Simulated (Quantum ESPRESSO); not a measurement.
# Sb (I4/mcm) in Quantum ESPRESSO: equation of state

How stiff is Sb in PBEsol, and what volume does it want? The cell is scaled to several volumes.

Program: Quantum ESPRESSO 7.5. These are calculated values, not measurements. Logs are shortened: lines on timing, memory, paths and dates and some standing lists are left out, and cuts for length are marked.

## 1. Starting point

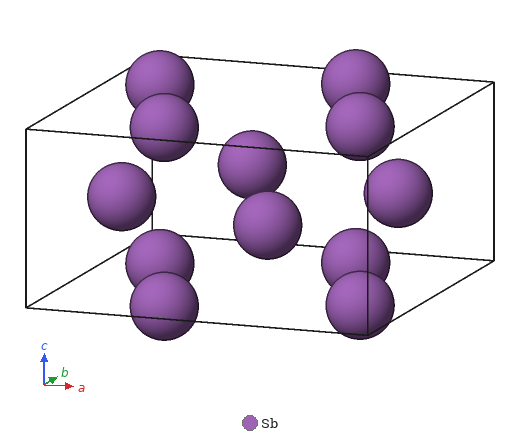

The structure, seen slightly off an axis (antimony purple).

This isn't the form of Sb at room conditions, which is rhombohedral.

## 2. Single point, PBEsol, 30.92 Å³/atom

The input, pw.in:

```
&CONTROL
  calculation = 'scf'
  prefix = 'pwscf'
  outdir = './tmp'
  pseudo_dir = './pseudo'
  tprnfor = .true.
  tstress = .true.
  disk_io = 'nowf'
/
&SYSTEM
  ibrav = 0
  nat = 4
  ntyp = 1
  ecutwfc = 45
  ecutrho = 360
  nbnd = 40
  occupations = 'smearing'
  smearing = 'fd'
  degauss = 0.00367493
/
&ELECTRONS
  conv_thr = 8d-10
  electron_maxstep = 120
  mixing_beta = 0.5
/
ATOMIC_SPECIES
Sb   121.7600 sb_pbesol_v1.4.uspp.F.UPF
CELL_PARAMETERS angstrom
  -3.9477424451    3.9477424451    1.9841386384
   3.9477424451   -3.9477424451    1.9841386384
   3.9477424451    3.9477424451   -1.9841386384
ATOMIC_POSITIONS crystal
Sb     0.6512630600    0.1512630600    0.8025261200
Sb     0.1512630600    0.3487369400    0.5000000000
Sb     0.3487369400    0.8487369400    0.1974738800
Sb     0.8487369400    0.6512630600    0.5000000000
K_POINTS automatic
7 7 7 0 0 0
```

Potentials or basis: GBRV 1.5 PBEsol.

Started as:

```
$ OMP_NUM_THREADS=1 mpirun -n 2 pw.x -nk 2 -in pw.in > pw.out
```

pw.out:

```text
This program is part of the open-source Quantum ESPRESSO suite
     for quantum simulation of materials; please cite
[... 6 lines left out ...]
     using ibrav=0 with symmetry is DISCOURAGED, use correct ibrav instead

     K-points division:     npool     =       2
     Subspace diagonalization in iterative solution of the eigenvalue problem:
     a serial algorithm will be used

     G-vector sticks info
     --------------------
     sticks:   dense  smooth     PW     G-vecs:    dense   smooth      PW
     Sum        2265    1117    349                96203    33917    5761

     Using Slab Decomposition

     bravais-lattice index     =            0
     lattice parameter (alat)  =      11.1967  a.u.
     unit-cell volume          =     834.6920 (a.u.)^3
     number of atoms/cell      =            4
     number of atomic types    =            1
     number of electrons       =        60.00
     number of Kohn-Sham states=           40
     kinetic-energy cutoff     =      45.0000  Ry
     charge density cutoff     =     360.0000  Ry
     scf convergence threshold =      8.0E-10
     mixing beta               =       0.5000
     number of iterations used =            8  plain     mixing
     Exchange-correlation= SLA  PW   PSX  PSC
                           (   1   4  10   8   0   0   0)

     celldm(1)=  11.196711  celldm(2)=   0.000000  celldm(3)=   0.000000
     celldm(4)=   0.000000  celldm(5)=   0.000000  celldm(6)=   0.000000

     crystal axes: (cart. coord. in units of alat)
               a(1) = (  -0.666281   0.666281   0.334873 )
               a(2) = (   0.666281  -0.666281   0.334873 )
               a(3) = (   0.666281   0.666281  -0.334873 )

     reciprocal axes: (cart. coord. in units 2 pi/alat)
               b(1) = ( -0.000000  0.750434  1.493102 )
               b(2) = (  0.750434 -0.000000  1.493102 )
               b(3) = (  0.750434  0.750434  0.000000 )

     PseudoPot. # 1 for Sb read from file:
     sb_pbesol_v1.4.uspp.F.UPF
     Pseudo is Ultrasoft + core correction, Zval = 15.0
     Generated by new atomic code, or converted to UPF format
     Using radial grid of  891 points,  6 beta functions with:
                l(1) =   0
                l(2) =   0
                l(3) =   1
                l(4) =   1
                l(5) =   2
                l(6) =   2
     Q(r) pseudized with  8 coefficients,  rinner =    1.350   1.350   1.350
                                                       1.350   1.350

     atomic species   valence    mass     pseudopotential
     Sb               15.00   121.76000     Sb( 1.00)

     16 Sym. Ops., with inversion, found ( 8 have fractional translation)

   Cartesian axes

     site n.     atom                  positions (alat units)
         1        Sb     tau(   1) = (   0.2015673   0.8678480   0.0000000  )
         2        Sb     tau(   2) = (   0.4647134   0.2015673   0.0000000  )
         3        Sb     tau(   3) = (   0.4647134  -0.2015673   0.3348732  )
         4        Sb     tau(   4) = (   0.2015673   0.4647134   0.3348732  )

     number of k points=    40  Fermi-Dirac smearing, width (Ry)=  0.0037
                       cart. coord. in units 2pi/alat
        k(    1) = (   0.0000000   0.0000000   0.0000000), wk =   0.0058309
        k(    2) = (   0.1072049   0.1072049   0.0000000), wk =   0.0233236
        k(    3) = (   0.2144098   0.2144098   0.0000000), wk =   0.0233236
        k(    4) = (   0.3216148   0.3216148   0.0000000), wk =   0.0233236
        k(    5) = (   0.1072049  -0.0000000   0.2133003), wk =   0.0466472
        k(    6) = (   0.2144098   0.1072049   0.2133003), wk =   0.0932945
[... 32 lines left out ...]
        k(   39) = (  -0.0000000  -0.0000000   1.2798020), wk =   0.0116618
        k(   40) = (  -0.0000000   0.6432295  -0.0000000), wk =   0.0233236

     Dense  grid:    96203 G-vectors     FFT dimensions: (  72,  72,  72)

     Smooth grid:    33917 G-vectors     FFT dimensions: (  48,  48,  48)

     Check: negative core charge=   -0.000003

     Initial potential from superposition of free atoms

     starting charge      56.0000, renormalised to      60.0000
     Starting wfcs are   36 randomized atomic wfcs +    4 random wfcs

     Self-consistent Calculation

     iteration #  1     ecut=    45.00 Ry     beta= 0.50
     Davidson diagonalization with overlap
     ethr =  1.00E-02,  avg # of iterations =  6.5

     total energy              =    -737.46046386 Ry
     estimated scf accuracy    <       4.13104414 Ry

     iteration #  2     ecut=    45.00 Ry     beta= 0.50
     Davidson diagonalization with overlap
     ethr =  6.89E-03,  avg # of iterations =  2.0

     total energy              =    -738.30883615 Ry
     estimated scf accuracy    <       0.07066679 Ry

     iteration #  3     ecut=    45.00 Ry     beta= 0.50
     Davidson diagonalization with overlap
     ethr =  1.18E-04,  avg # of iterations =  4.3

     total energy              =    -738.31921610 Ry
     estimated scf accuracy    <       0.01185347 Ry

     iteration #  4     ecut=    45.00 Ry     beta= 0.50
     Davidson diagonalization with overlap
     ethr =  1.98E-05,  avg # of iterations =  4.1

     total energy              =    -738.32026071 Ry
     estimated scf accuracy    <       0.00179086 Ry

     iteration #  5     ecut=    45.00 Ry     beta= 0.50
     Davidson diagonalization with overlap
     ethr =  2.98E-06,  avg # of iterations =  3.5

     total energy              =    -738.32037129 Ry
     estimated scf accuracy    <       0.00003430 Ry

     iteration #  6     ecut=    45.00 Ry     beta= 0.50
     Davidson diagonalization with overlap
     ethr =  5.72E-08,  avg # of iterations =  2.1

     total energy              =    -738.32037721 Ry
     estimated scf accuracy    <       0.00000340 Ry

     iteration #  7     ecut=    45.00 Ry     beta= 0.50
     Davidson diagonalization with overlap
     ethr =  5.66E-09,  avg # of iterations =  2.0

     total energy              =    -738.32037810 Ry
     estimated scf accuracy    <       0.00000030 Ry

     iteration #  8     ecut=    45.00 Ry     beta= 0.50
     Davidson diagonalization with overlap
     ethr =  4.98E-10,  avg # of iterations =  2.0

     total energy              =    -738.32037813 Ry
[... 22 lines left out ...]

          k = 0.1072 0.1072 0.0000 (  4217 PWs)   bands (ev):

   -19.6497 -19.6469 -19.5992 -19.5961 -19.5898 -19.5799 -19.5600 -19.5407
   -19.5336 -19.5267 -19.5193 -19.5140 -19.4924 -19.4846 -19.4773 -19.4768
   -19.4725 -19.4662 -19.4594 -19.3872  -3.3597  -0.1762   1.5313   1.6562
     4.7936   7.2687   7.8537   8.2278   8.5530   9.0521   9.3321   9.3394
    12.0170  12.2331  13.2937  13.4375  15.2563  15.9660  16.5622  16.9972

          k = 0.2144 0.2144 0.0000 (  4240 PWs)   bands (ev):

   -19.6570 -19.6486 -19.6051 -19.5904 -19.5855 -19.5701 -19.5678 -19.5496
   -19.5365 -19.5295 -19.5093 -19.5091 -19.5037 -19.4851 -19.4777 -19.4713
   -19.4702 -19.4573 -19.4523 -19.3963  -3.1488  -0.8529   1.5982   1.8286
     5.6992   6.6240   7.4197   7.8189   8.5355   9.4816   9.6221  10.3267
    12.1111  12.5383  13.6797  13.8806  14.1800  14.9623  16.4776  17.0167

          k = 0.3216 0.3216 0.0000 (  4230 PWs)   bands (ev):

   -19.6624 -19.6498 -19.6080 -19.5853 -19.5808 -19.5744 -19.5620 -19.5563
   -19.5368 -19.5309 -19.5122 -19.5117 -19.5009 -19.4796 -19.4781 -19.4757
   -19.4719 -19.4481 -19.4369 -19.4097  -2.9030  -1.3782   1.6555   1.9085
     6.2589   6.6743   7.2001   7.3577   8.5217   9.6597   9.8587  11.3966
    11.7737  12.9587  12.9862  13.6104  14.2851  14.6350  16.7723  17.1470

          k = 0.1072-0.0000 0.2133 (  4239 PWs)   bands (ev):

   -19.6494 -19.6447 -19.5928 -19.5894 -19.5820 -19.5748 -19.5684 -19.5472
   -19.5416 -19.5207 -19.5150 -19.5046 -19.4920 -19.4860 -19.4835 -19.4770
   -19.4758 -19.4678 -19.4554 -19.4012  -3.2000   0.1573   1.4421   1.8072
     4.8115   6.1377   6.6937   6.9725   7.8294   9.7267   9.9082  11.5604
    11.9566  12.9152  13.1971  13.2823  14.5495  16.0784  16.4625  17.7708

          k = 0.2144 0.1072 0.2133 (  4241 PWs)   bands (ev):

   -19.6558 -19.6420 -19.5954 -19.5925 -19.5794 -19.5664 -19.5622 -19.5539
   -19.5502 -19.5179 -19.5144 -19.5050 -19.4992 -19.4915 -19.4789 -19.4749
   -19.4718 -19.4619 -19.4510 -19.4048  -3.0507  -0.3591   1.2923   2.1162
     5.2344   6.0755   6.6039   7.3548   7.6053   9.4965  10.6058  11.3375
    12.1090  12.6120  13.2840  13.6070  14.4520  15.6897  16.1496  17.0222

          k = 0.3216 0.2144 0.2133 (  4249 PWs)   bands (ev):

   -19.6618 -19.6407 -19.5981 -19.5907 -19.5771 -19.5665 -19.5583 -19.5552
   -19.5507 -19.5207 -19.5194 -19.5091 -19.4987 -19.4875 -19.4800 -19.4770
   -19.4742 -19.4464 -19.4449 -19.4120  -2.7985  -0.9722   1.2830   2.2695
     5.2732   6.3821   6.7652   7.1518   8.2813   9.4301  10.6918  11.3801
    11.5662  12.2935  13.5879  13.7967  14.4603  15.5539  16.2252  17.1526

          k = 0.4288 0.3216 0.2133 (  4265 PWs)   bands (ev):

   -19.6642 -19.6404 -19.5981 -19.5891 -19.5768 -19.5727 -19.5549 -19.5518
   -19.5484 -19.5253 -19.5215 -19.5133 -19.4924 -19.4879 -19.4798 -19.4777
   -19.4772 -19.4445 -19.4341 -19.4189  -2.6350  -1.2726   1.2916   2.3144
     5.2316   6.2726   6.9221   7.3785   9.0300   9.2622  10.0983  11.1281
    11.6237  12.3958  13.3155  13.7821  15.0585  15.5296  16.6242  16.8194

          k = 0.2144-0.0000 0.4266 (  4240 PWs)   bands (ev):

   -19.6437 -19.6370 -19.5925 -19.5802 -19.5759 -19.5678 -19.5628 -19.5516
   -19.5334 -19.5197 -19.5170 -19.5065 -19.5009 -19.4968 -19.4815 -19.4754
   -19.4742 -19.4592 -19.4473 -19.4380  -2.4944   0.2424   1.3193   1.7147
     4.8727   4.9145   5.6572   6.1930   7.8322  10.1265  10.5195  10.5282
    11.8430  12.8951  13.7256  14.2954  14.7702  16.6652  16.7112  17.5268
[... 203 lines left out ...]
   -19.6861 -19.6113 -19.6011 -19.5825 -19.5809 -19.5627 -19.5571 -19.5500
   -19.5458 -19.5409 -19.5307 -19.5230 -19.4919 -19.4905 -19.4789 -19.4758
   -19.4717 -19.4435 -19.4281 -19.4157  -2.3124  -1.0312  -0.4199   3.1801
     5.4351   6.5928   7.1026   8.0995   8.9586   9.1768  10.4684  11.3029
    11.5168  12.3398  13.1505  13.3658  14.0151  14.8509  16.1214  16.4301

          k =-0.6432-0.1072-0.2133 (  4256 PWs)   bands (ev):

   -19.6898 -19.6066 -19.6028 -19.5805 -19.5722 -19.5679 -19.5567 -19.5521
   -19.5473 -19.5418 -19.5317 -19.5277 -19.4920 -19.4906 -19.4776 -19.4742
   -19.4731 -19.4425 -19.4220 -19.4192  -2.0713  -1.2174  -0.6383   3.2253
     5.2848   6.7821   7.7293   8.2376   8.7761   9.5444   9.7709  11.3537
    11.6187  12.1255  13.0325  13.4523  13.8834  15.2716  15.4645  16.8615

          k =-0.0000 0.4288-0.0000 (  4234 PWs)   bands (ev):

   -19.6877 -19.6151 -19.6038 -19.5965 -19.5838 -19.5651 -19.5629 -19.5452
   -19.5392 -19.5320 -19.5308 -19.5194 -19.4940 -19.4884 -19.4773 -19.4714
   -19.4693 -19.4440 -19.4414 -19.4043  -2.8305  -0.9989  -0.0695   3.5525
     5.5672   6.5835   6.8856   8.1189   9.3270   9.8322  10.2214  10.7075
    12.1632  12.2481  13.3568  13.7254  13.9009  14.1425  15.8970  16.7786

          k = 0.1072 0.5360-0.0000 (  4247 PWs)   bands (ev):

   -19.6960 -19.6086 -19.6052 -19.5912 -19.5779 -19.5707 -19.5591 -19.5440
   -19.5430 -19.5326 -19.5304 -19.5301 -19.4955 -19.4889 -19.4762 -19.4706
   -19.4692 -19.4404 -19.4282 -19.4135  -2.5361  -1.3366  -0.3530   3.9360
     5.2989   6.7068   7.2823   7.9753   9.5464   9.9776  10.5225  11.3979
    11.8914  12.3937  12.4972  13.3292  13.8131  14.2216  15.0749  16.8727

          k =-0.0000-0.0000 1.2798 (  4268 PWs)   bands (ev):

   -19.6937 -19.6055 -19.5990 -19.5772 -19.5660 -19.5608 -19.5587 -19.5587
   -19.5501 -19.5501 -19.5311 -19.5311 -19.4943 -19.4873 -19.4773 -19.4734
   -19.4734 -19.4418 -19.4194 -19.4194  -1.6880  -1.2033  -1.2033   3.2632
     5.1312   7.5881   8.0661   8.3459   8.3459   9.5937   9.5937  11.3974
    11.5845  11.7460  13.4042  13.4042  13.4529  15.3155  15.6997  16.5964

          k =-0.0000 0.6432-0.0000 (  4250 PWs)   bands (ev):

   -19.7051 -19.6126 -19.5856 -19.5844 -19.5708 -19.5698 -19.5597 -19.5542
   -19.5519 -19.5463 -19.5242 -19.5240 -19.5040 -19.4924 -19.4737 -19.4686
   -19.4681 -19.4358 -19.4226 -19.4177  -2.1413  -1.3442  -1.0845   4.4725
     4.9982   6.5348   7.8600   8.1240   9.9347  10.1552  11.1282  11.5163
    11.9197  11.9589  12.0105  12.5973  13.5731  14.4200  15.0150  16.1573

     the Fermi energy is     9.5747 ev

!    total energy              =    -738.32037814 Ry
     estimated scf accuracy    <          5.0E-11 Ry
     smearing contrib. (-TS)   =      -0.00174924 Ry
     internal energy E=F+TS    =    -738.31862890 Ry

     The total energy is F=E-TS. E is the sum of the following terms:
     one-electron contribution =    -382.27559656 Ry
     hartree contribution      =     223.43954965 Ry
     xc contribution           =    -174.41211819 Ry
     ewald contribution        =    -405.07046380 Ry

     convergence has been achieved in  10 iterations

     Forces acting on atoms (cartesian axes, Ry/au):

     atom    1 type  1   force =     0.00185669    0.00185669    0.00000000
     atom    2 type  1   force =    -0.00185669    0.00185669    0.00000000
     atom    3 type  1   force =    -0.00185669   -0.00185669   -0.00000000
     atom    4 type  1   force =     0.00185669   -0.00185669   -0.00000000

     Total force =     0.005252     Total SCF correction =     0.000043

     Computing stress (Cartesian axis) and pressure

          total   stress  (Ry/bohr**3)                   (kbar)     P=       26.66
   0.00014805  -0.00000000  -0.00000000           21.78       -0.00       -0.00
  -0.00000000   0.00014805  -0.00000000           -0.00       21.78       -0.00
  -0.00000000  -0.00000000   0.00024757           -0.00       -0.00       36.42

=------------------------------------------------------------------------------=
   JOB DONE.
=------------------------------------------------------------------------------=
```

It took 86 s on 2 MPI ranks of Arm Neoverse V1, shared host; peak memory 0.58 GiB.

Results:

| Property | Result |
| --- | --- |
| Free energy | -10045.3605 eV |
| Pressure | 2.7 GPa |
| Largest force | 0.068 eV/Å |
| Band gap on the k mesh | none (metal or under the smearing width) |

(Continued in part 2 of 2.)
